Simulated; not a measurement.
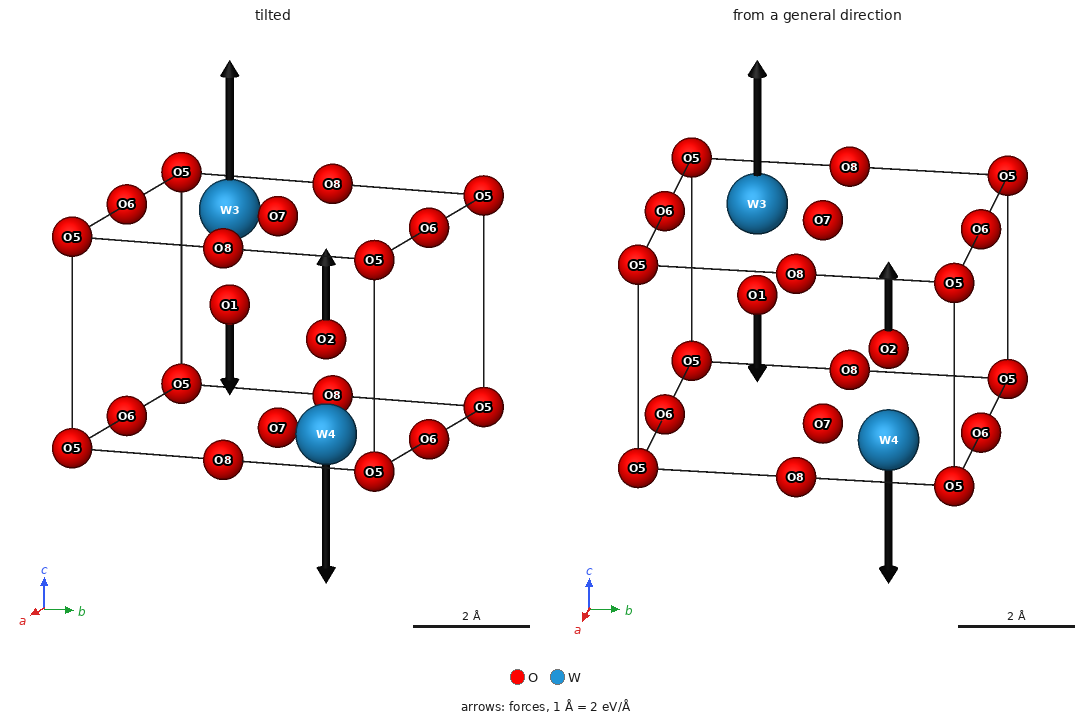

We look at a spheres-only model of the crystal slightly off an axis and from a general direction. The frame is the simulation cell; atoms at its boundary are shown with their periodic copies. The arrows are the computed forces on the atoms.

System: WO3. Run with DFT, PAW plane waves, PBEsol and these settings: plane-wave cutoff 420 eV, k-point mesh 5×5×7, Fermi-Dirac smearing of 0.1 eV, no spin polarisation.

Question: Would an optimiser stop at this geometry?

Answer: No. The atoms still feel forces of up to about 4.3 eV/Å, far above a usual threshold of 0.01 to 0.03 eV/Å.

Question: On which atom is the force largest?

Answer: W3 and W4, about 4.3 eV/Å.

What is drawn is a structure as deposited in the Crystallography Open Database; it hasn't been relaxed. The program was used for an electronic-structure calculation on it.

The run behind this (8 atoms in its input) needed 65 s (wall time) on one thread (processor not recorded). The program was a development build.
